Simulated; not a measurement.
Given this structure:

```
Pt
1.0
     2.91621    0.00000    0.00000
    -1.45810    2.52551    0.00000
     0.00000    0.00000    6.47800
Pt
3
Cartesian
  0.0000 0.0000 0.0000
  1.4581 0.8418 2.1593
  0.0000 1.6837 4.3187
```

> Give a crystallographic description of this input.

The element is platinum. The atoms follow space group R-3m (No. 166); the Bravais lattice is rhombohedral (trigonal R). The cell holds three atoms. Each Pt has twelve Pt in a distorted cuboctahedral arrangement at 2.74 to 2.92 Å. The bonds build a three-dimensional framework.

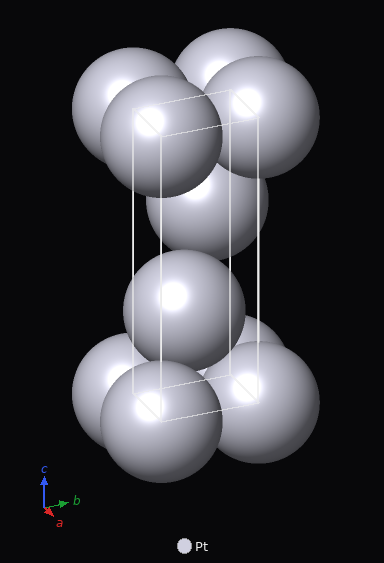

The image is a space-filling drawing of a crystal, viewed slightly off an axis. The outline marks the conventional unit cell. Colours: platinum light grey.

Provenance: a structure based on an entry of the Crystallography Open Database. The cell was then strained or its atoms displaced on purpose. A calculation with the program used it as input.

At this level of theory the run's own cell isn't at rest (stretched, at -7 GPa), so its distances can differ from those at equilibrium, the more so the softer the solid.

The r2SCAN single point behind this needed 8.7 s (wall time) on 2 threads of Arm Neoverse V1, with a peak memory of 0.46 GiB. Command: `dft run input.yaml --threads 2 --pin off --max-ram 5120MiB --backend cpu --events-out ev --progress --plain --runs-dir out`. The host was shared, so the time is rough. The program was a development build.
